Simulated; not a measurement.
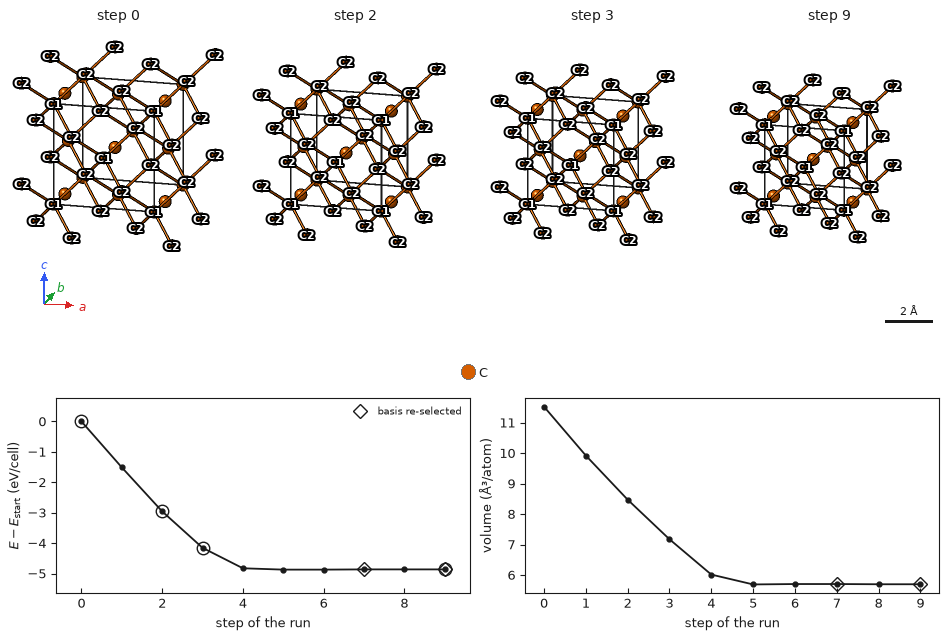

Frames of a relaxation of crystalline C (a generated structure, set up in Fd-3m) (coarse preliminary run), marked on the history of the run. A ball-and-stick model of the conventional cell (4 times the calculation's cell), seen slightly off an axis. Lengths and directions refer to the drawn axes.

Case: Sn → C on all its sites, cell and atoms relaxed.

Method: DFT PBE, scalar-relativistic, plane waves, PAW. Settings: plane-wave cutoff 420 eV; k-point mesh 8 × 8 × 8; occupations gaussian; smearing width 0.1 eV; no spin polarisation; cell and atoms relaxed; force threshold 0.05 eV/Å; at most 60 steps.

What happens along the run?

Answer. The energy falls by 4.864 eV per cell of the calculation in 7 accepted moves (9 points after the start). All forces vanish by symmetry, so only the cell relaxes. The pressure goes from −70.84 to 0.00 GPa. The SCF was repeated twice at an unchanged geometry on a basis and grid sized afresh for the cell, which shifted the energy by 7.6 meV per cell of the calculation at most. The atoms keep their places relative to the cell (all moves are under 0.005 Å). Cell: a = b = c 4.518 → 3.572 Å (−20.9 %). Volume −50.6 %. Near-neighbour distances that change, for instance: C1–C2 1.956 → 1.547 Å. The space group stays Fd-3m (No. 227). Cost: 4.8 s on 1 thread of Arm Neoverse V1 (shared host), peak memory 0.26 GiB. Energy changes below include the shifts from bases selected anew. From step 0 to 2: volume −26.5 %, energy −2.957 eV per cell of the calculation. From step 2 to 3: volume −15.3 %, energy −1.197 eV per cell of the calculation. From step 3 to 9: volume −20.6 %, energy −0.710 eV per cell of the calculation.
